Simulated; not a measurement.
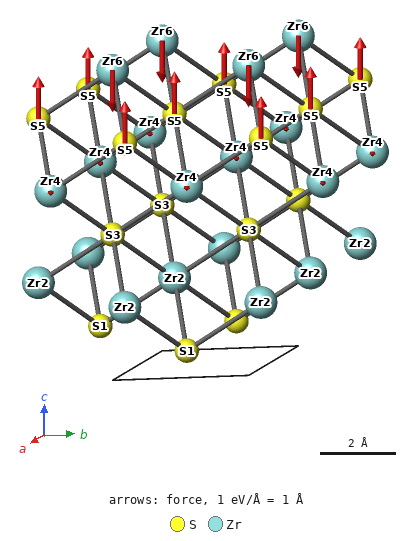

Starting geometry of a slab of composition ZrS (cut from the Fm-3m phase) with the computed forces as red arrows. The picture is a ball-and-stick view of the cell of the calculation, outlined in the plane, without the vacuum, seen slightly off an axis.

Case: clean slab, lower half held. The slab is the (1 1 1) face of ZrS. 3 atoms are held fixed.

Theory: DFT PBE, scalar-relativistic, plane waves, PAW.

Input
```yaml
crystal:
  lattice:
    - [3.6971220906, 0.0, 0.0]
    - [-1.8485610453, 3.2018016513, 0.0]
    - [0.0, 0.0, 24.5467188656]
  atoms:
    - { symbol: S, position: [0.3333333333, 0.6666666667, 0.3462784597] }
    - { symbol: Zr, position: [0.6666666667, 0.3333333333, 0.4077670758] }
    - { symbol: S, position: [0.0, 0.0, 0.4692556919] }
    - { symbol: Zr, position: [0.3333333333, 0.6666666667, 0.5307443081] }
    - { symbol: S, position: [0.6666666667, 0.3333333333, 0.5922329242] }
    - { symbol: Zr, position: [0.0, 0.0, 0.6537215403] }
basis:
  ecutwfc: 420
kpoints:
  mp_grid: { grid: [9, 9, 1] }
hamiltonian:
  xc: pbe
scf:
  occupations: { method: gaussian, width: 0.1 }
output:
  forces: true
  eigenvalues: true
  write_density: true
  write_potential: true
  elf: true
  volumetric_format: npy
relax:
  adjacent_minimum: "off"
  f_tol: 0.03
  max_steps: 70
  constraints: [{ sites: [0, 1, 2] }]
efield:
  axis: 3
  dipole_correction: true
  ramp_width: 0.04
```

Run as
```bash
dft run input.yaml --threads 2 --pin off --max-ram 5120MiB --backend cpu --events-out ev --progress --plain --runs-dir out
```

> Is this structure relaxed? If not, where do the atoms go?

It isn't relaxed: the largest force vector, on S atoms, is 1.17 eV/Å. The final displacements follow the starting forces only in part (cosine between the two patterns 0.74). The largest move is that of Zr6, 0.25 Å along the normal (−c). By element the largest moves are Zr 0.25 Å, S 0.03 Å. The cell doesn't change. Some distances before and after: Zr4–Zr6 3.697 → 3.441 Å, S5–Zr6 2.614 → 2.462 Å, S3–Zr4 2.614 → 2.654 Å, Zr4–S5 2.614 → 2.593 Å. Bond angles that change, for instance: Zr6–S5–Zr6 90.0° → 97.3°, S5–Zr6–S5 90.0° → 97.3°, Zr4–S5–Zr6 180.0° → 175.3°. Over 4 accepted moves (5 points after the start) the energy falls by 0.190 eV per cell of the calculation. The largest force component left free by the constraints goes from 1.2 to 0.0048 eV/Å. 1 step only repeated the SCF at the same geometry.

Cost: a run of the PBE relaxation behind this (6 atoms in its input) took 19 s of wall time on 2 threads of Intel Xeon 6975P-C (Granite Rapids), with a peak memory of 0.57 GiB. The host was shared, and the program was a development build.
